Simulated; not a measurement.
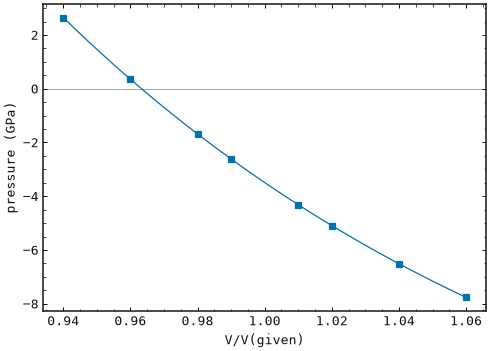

Calculation: periodic Kohn-Sham DFT of a crystal at fixed atoms, scaled to the stated factor times the given cell; pressure positive in compression. Level: LDA, no spin-orbit coupling.

```csv
setting,value
method,all-electron PAW
relativity,scalar
k mesh,13×13×13
occupations,Fermi–Dirac
smearing width,0.05 eV
nucleus,Gaussian
```

Cell as given: a = 3.259 Å, b = 3.259 Å, c = 3.259 Å, α = 90.00°, β = 90.00°, γ = 90.00°; 2 atoms.

Figure. Pressure against V/V(given) for MgAu, space group Pm-3m (No. 221).

V(given) is 17.31 Å³/atom.

The pressure falls from 2.6 GPa at V/V(given) 0.94 to −7.8 GPa at 1.06, and changes sign near 0.96. The volume at zero pressure from a fit of the pressures is 16.7 Å³/atom. The bulk modulus from that fit is 102 GPa.

Limits of the calculation: no spin-orbit coupling on heavy atoms.

Timing: 8 timed runs behind this (inputs of 2 atoms) took 7.2 to 8 s of wall time each (median 7.6 s), on one thread of Arm Neoverse V2. The hosts were shared, so the times are rough. The program was a development build.
